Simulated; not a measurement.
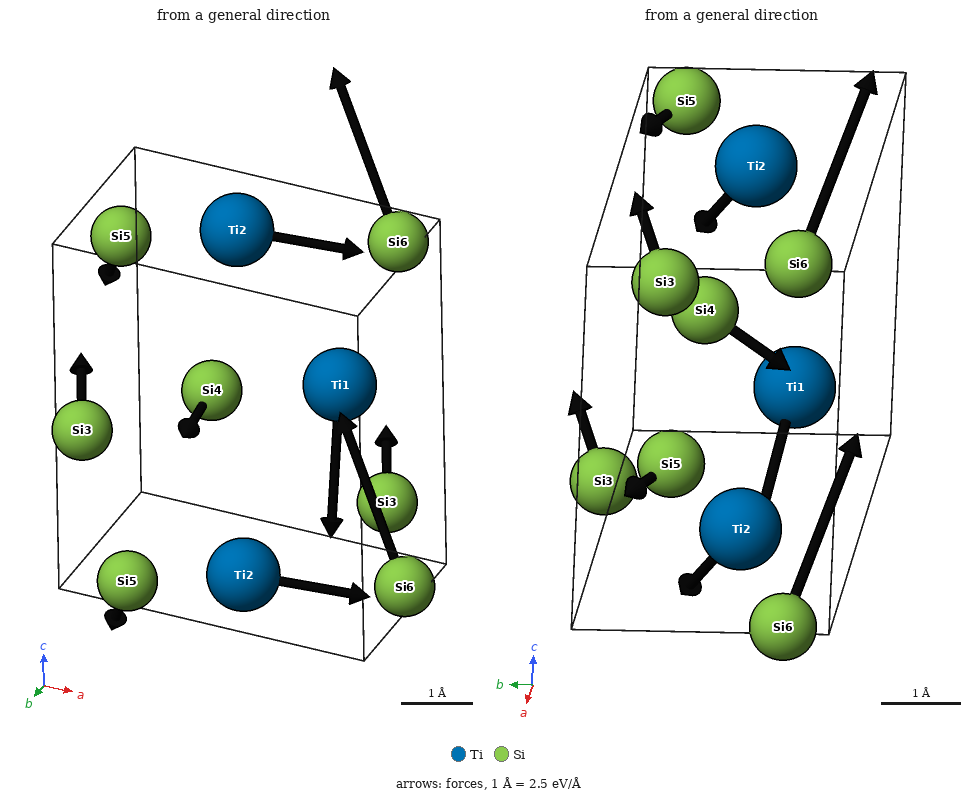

Spheres-only representation of a periodic structure, projected from two general directions. The lines enclose the cell (the run's own, in a reduced setting); boundary atoms appear with their images. The arrows are the computed forces on the atoms.

System: TiSi2. Level of theory and settings: DFT PBE, scalar-relativistic, plane waves, PAW, 420 eV cutoff, k-points about 0.17 Å⁻¹ apart, Gaussian smearing of 0.15 eV, no spin polarisation.

### Has this structure been optimised to equilibrium?

No. The atoms still feel forces of up to about 5.7 eV/Å, far above a usual threshold of 0.01 to 0.03 eV/Å.

### Which atom has the biggest force on it?

Si6, about 5.7 eV/Å.

### Mean force by element?

Mean magnitudes: about Ti 3.9 eV/Å, Si 2.9 eV/Å.

The structure was taken from a structure as deposited in the Crystallography Open Database. The cell was then strained or its atoms displaced on purpose. It was the input of a calculation with the program.

The PBE single point behind this (6 atoms in its input) took 25 s of wall time on 2 threads of Intel Xeon 6975P-C (Granite Rapids), with a peak memory of 1.1 GiB. The host was shared, and the program was a development build.
